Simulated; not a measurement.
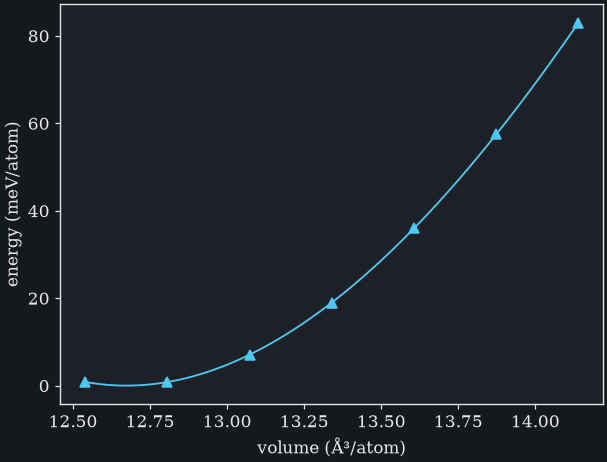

The plot gives the computed energy against volume for TiNi, space group Pm-3m (No. 221).

The given structure:
```yaml
crystal:
  lattice:
    - [2.98807, 0.00000, 0.00000]
    - [0.00000, 2.98807, 0.00000]
    - [0.00000, 0.00000, 2.98807]
  atoms:
    - { symbol: Ni, position: [0.00000, 0.00000, 0.00000] }
    - { symbol: Ti, position: [0.50000, 0.50000, 0.50000] }
```

Calculation: plane-wave DFT, collinear spins; energies at scaled volumes of the given cell, shape and fractions fixed, counted from the fit's minimum, third-order Birch-Murnaghan fit. Level: LDA, collinear spin.

k mesh 9×9×9; occupations Fermi–Dirac; smearing width 0.05 eV; potentials built-in PAW; wave cutoff 420 eV; density cutoff 1680 eV.

This calculation gives: equilibrium volume 12.67 Å³/atom and bulk modulus 190 GPa.

Now the level changes from LDA to r2SCAN. The second calculation uses wave cutoff 500.0 eV. Predict the effect.

The equilibrium volume rises from 12.67 to 13.37 Å³/atom (+5.5 %) and the bulk modulus falls from 190 to 170 GPa (−11 %).

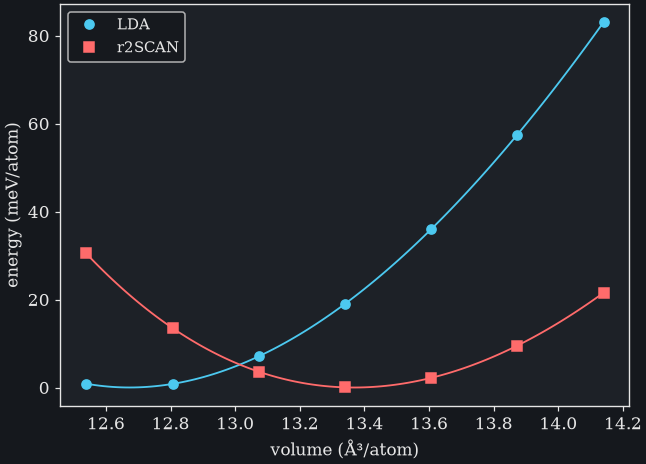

The two results together.

For r2SCAN, limits of the calculation: state may lie high.

V0 and the bulk modulus come from third-order Birch–Murnaghan fits.

Wall times with 2 atoms in the input: LDA single point (7 runs), 2.1 to 3 s each; r2SCAN single point (7 runs), 8.8 to 29 s each; LDA equation of state, 17 s; r2SCAN equation of state, 89 s. They ran on 2 threads of Arm Neoverse V1. The times give a sense of scale, and aren't a controlled comparison. The hosts were shared, and the program was a development build.
